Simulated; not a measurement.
# Fe: 6 runs along one coordinate

System: Fe (1 atom in the cell).
Method: DFT, LDA, all-electron PAW with datasets made for the crystal, scalar-relativistic, spin-polarised.

The 6 runs differ only in the geometry, by a strain of the cell at fixed fractional positions. Against run 4, the strain is εxx = η and εyy = η. The structure derives from a Materials Project entry.

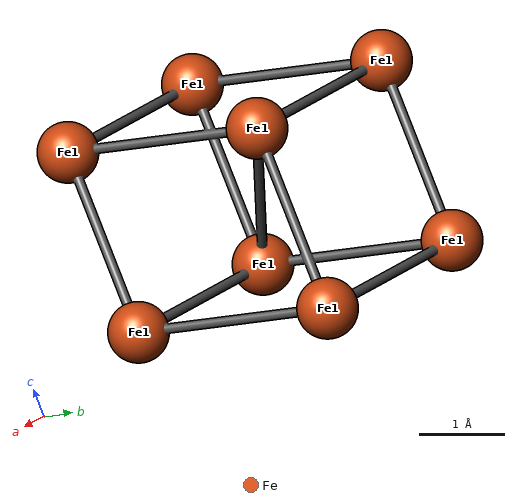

Figure 1. The structure of run 4 (ball-and-stick view of the reduced cell, seen at an oblique angle; atoms are numbered from 1 in the order of the input).

**Input of run 4**
```yaml
crystal:
  lattice:
    - [0.0, 1.9611570875, 1.9651051623]
    - [1.513424107, 0.0, 1.9651051623]
    - [1.513424107, 1.9611570875, 0.0]
  atoms:
    - { symbol: Fe, position: [0.0, 0.0, 0.0], spin: 3.0 }
magnetization:
  spin_polarized: true
kpoints:
  mp_grid: { grid: [16, 16, 16] }
scf:
  occupations: { method: fermi_dirac, width: 0.05 }
hamiltonian:
  xc: lda
  pseudopotentials: { kind: all_electron, datasets: crystal }
output:
  forces: true
  stress: true
  eigenvalues: true
  efg: { contact_densities: true }
```

Command:
```bash
dft run input.yaml --threads 1 --pin off --max-ram 3072MiB --backend cpu --events-out ev --progress --plain --runs-dir out
```

Run 5 differs from it as follows:
```diff
-    - [0.0, 1.9611570875, 1.9651051623]
-    - [1.513424107, 0.0, 1.9651051623]
-    - [1.513424107, 1.9611570875, 0.0]
+    - [0.0, 1.9805744844, 1.9651051623]
+    - [1.5284085041, 0.0, 1.9651051623]
+    - [1.5284085041, 1.9805744844, 0.0]
```

**Results, with one run withheld**

```csv
run,strain parameter η (%),"free energy per atom, from the lowest run given (meV)",pressure (GPa)
1,−3.9604,0.00,−7.40
2,−2.9703,12.61,−11.55
3,−1.9802,31.70,−15.03
4,0.0000,85.85,−20.82
5,0.9901,?,?
6,1.9802,157.74,−25.26
```

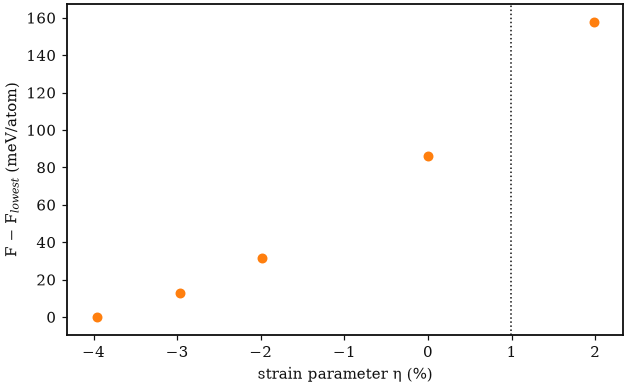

Figure 2. Free energy per atom of the runs given; the dotted line marks run 5.

Estimate the energy of run 5 from the others.

A cubic polynomial in the coordinate, fitted to the 5 runs given, misses them by at most 0.07 meV per atom. With x = η + 1.3861, it reads F = 45.763 + 25.412 x + 2.6895 x² − 0.10614 x³ (meV per atom). At run 5 it gives 119.91 meV per atom, and the run itself gives 119.86. The fit has no minimum inside this range.

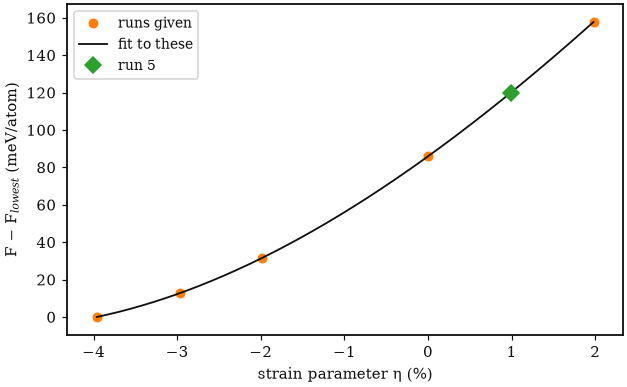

Figure 3. The fit and the withheld run.

**Output, shortened to warnings, some set-up lines, iterations and results (run 5)**
```
Basis set: ecut = 320 eV, 157 PW (Γ)
Symmetry: 8 space group operations
k-points: 621 of 4096
Initial density: read from a saved state, or passed on in memory by an earlier SCF of this step, an earlier step, the calling program or the single point that the run made first
[...]
SCF iter   1: F=—  HF=-34573.573372 eV  |F-HF|=—  |Δ(HF+E_count)|=         —  Δρ=1.45e-2 (↑1.45e-2 ↓4.57e-3)  dr2=1.12e-2  dr2_m=2.84e-3  M=2.273 μB ∫|m|=2.337 μB  β_m=0.30  …
SCF iter   2: F=—  HF=-34573.529773 eV  |F-HF|=—  |Δ(HF+E_count)|=   4.36e-2  Δρ=1.97e-2 (↑1.97e-2 ↓7.33e-3)  dr2=4.67e-2  dr2_m=4.51e-3  M=2.239 μB ∫|m|=2.306 μB  β_m=0.39  …
SCF iter   3: F=—  HF=-34573.514842 eV  |F-HF|=—  |Δ(HF+E_count)|=   1.49e-2  Δρ=6.56e-3 (↑6.56e-3 ↓1.74e-3)  dr2=2.10e-3  dr2_m=6.98e-4  M=2.257 μB ∫|m|=2.322 μB  β_m=0.49  …
SCF iter   4: F=—  HF=-34573.511171 eV  |F-HF|=—  |Δ(HF+E_count)|=   3.67e-3  Δρ=1.27e-3 (↑1.27e-3 ↓4.67e-4)  dr2=5.82e-5  dr2_m=4.89e-5  M=2.253 μB ∫|m|=2.317 μB  β_m=0.49  …
SCF iter   5: F=—  HF=-34573.511211 eV  |F-HF|=—  |Δ(HF+E_count)|=   4.09e-5  Δρ=6.63e-4 (↑6.63e-4 ↓2.31e-4)  dr2=1.54e-5  dr2_m=1.28e-5  M=2.254 μB ∫|m|=2.318 μB  β_m=0.75  …
SCF iter   6: F=—  HF=-34573.511229 eV  |F-HF|=—  |Δ(HF+E_count)|=   1.72e-5  Δρ=8.01e-5 (↑8.01e-5 ↓2.05e-5)  dr2=6.83e-7  dr2_m=1.61e-7  M=2.255 μB ∫|m|=2.319 μB  β_m=0.87  …
SCF iter   7: F=—  HF=-34573.511229 eV  |F-HF|=—  |Δ(HF+E_count)|=   1.35e-7  Δρ=3.97e-5 (↑3.97e-5 ↓8.49e-6)  dr2=1.66e-7  dr2_m=4.07e-8  M=2.255 μB ∫|m|=2.319 μB  β_m=0.94  …
SCF iter   8: F=-34573.511228 eV  HF=-34573.511228 eV  |F-HF|=6.40e-10  |Δ(HF+E_count)|=   4.99e-8  Δρ=3.71e-6 (↑3.71e-6 ↓2.67e-6)  dr2=4.43e-10  dr2_m=9.03e-10  M=2.255 μB …
SCF 1 converged in 8 iterations: F = -34573.511229 eV  dr2 = 4.43e-10
  Residual-converged pass: ⟨swp⟩=2.8  Hψ=31000  notcnv=0  max |occ|·‖R‖ = 3.7e-6 eV (tolerance 3.7e-6 eV)  dr2=4.38e-10  dr2_m=9.04e-10  dr2_onsite=3.70e-9  max |Δocc| = 1.3e-10
SCF converged after 8 iterations
Magnetization: 2.2553 μB (9.1276 up, 6.8724 down)
Absolute magnetization: 2.3193 μB (∫|ρ↑−ρ↓|)
Spin contamination: -0.0060 ħ² per cell (⟨S²⟩ above its minimum at these occupations)
Per-site moments (μB) at R_I (Å): [(2.2703867955643897, 1.026923770930709)]
Free energy (F): -34573.511229 eV
Harris-Foulkes:  -34573.511229 eV  (|F-HF|=6.40e-10)
Internal energy: -34573.501416 eV  (E = F + TS)
E sigma→0 (E₀):  -34573.506322 eV
Entropy (-TS):   -0.009814 eV (-9.814 meV/atom)
Past the cutoff: the bands carry plane waves up to 1.75 times it, of which those up to 1.5 times it add -0.000659 eV an atom, each by itself; the spheres take 0.000282 eV an atom off the energy for waves past 1.75 times it
By the cutoff:   a pressure is off by up to 0.009 GPa (1.2 times the spheres' own share and the shells' term, over an atom's volume, and 0.004 GPa: a bound that held against runs at twice the plane waves)
Past the cutoffs: a stress includes -0.0004 GPa for waves and charges beyond them, in addition to the slope of what the spheres take
In the spheres:  the bands' charges fall short by 9.8e-7 e at most (sound up to 1e-3)
Fermi energy:    17.264001 eV
--- Per-component energies (eV) ---
  E_band       = -226.989866
  E_kinetic    = 135.993928
  E_local      = -1300.992304  (includes V_loc(G=0)·N_el)
  E_nonlocal   = -399.954267
  E_hartree    = 691.258628
  E_xc         = -44.724305
  E_vxc        = -58.407929  (∫ρ·V_xc dr)
  E_paw        = -35428.761587  (= ΣΔE_a)
  E_vpaw       = -4091.705333  (= ΣTr[D̂ρ^β])
  E_ewald      = -2331.880955
  E_smearing   = -0.009814  (= −TS)
  E_closure    = 4105.559447  (closes the sum)
  Σ components = -34573.511229   (vs F -34573.511229, Δ=0.00e0)
  The terms above E_closure are by the made datasets' own strengths, without shells solved beside the bands.
--- Forces (eV/Å), atoms counted from 1 ---
  atom   1  Fe     0.00000000     0.00000000    -0.00000000
  max |Σ_I F_I| component: 4.93e-32 eV/Å
--- Stress (GPa, compression-positive) ---
      -28.451949       0.000000       0.000000
        0.000000     -21.098468       0.000000
        0.000000       0.000000     -20.195989
  P = ⅓ Tr σ = -23.2488 GPa (-232.488 kbar)
--- PAW observables at the nuclei: V_zz in 10²¹ V/m², potentials from the cell's mean, atoms counted from 1 ---
  atom   1  Fe V_zz =    +0.783430   η = 0.1075   by run symmetry: allowed
            electrostatic potential = -3208.621291 V   contact ρ = 100064.427339 e/Å³   contact ρ_s (e/Å³): all electrons -3.720854, valence +3.405554
```

The program warns: some printed levels are not accurate.

Timing: 6 timed runs behind this took 74 to 80 s of wall time each (median 75 s), on one thread of Arm Neoverse V1. The hosts were shared, and the program was a development build.
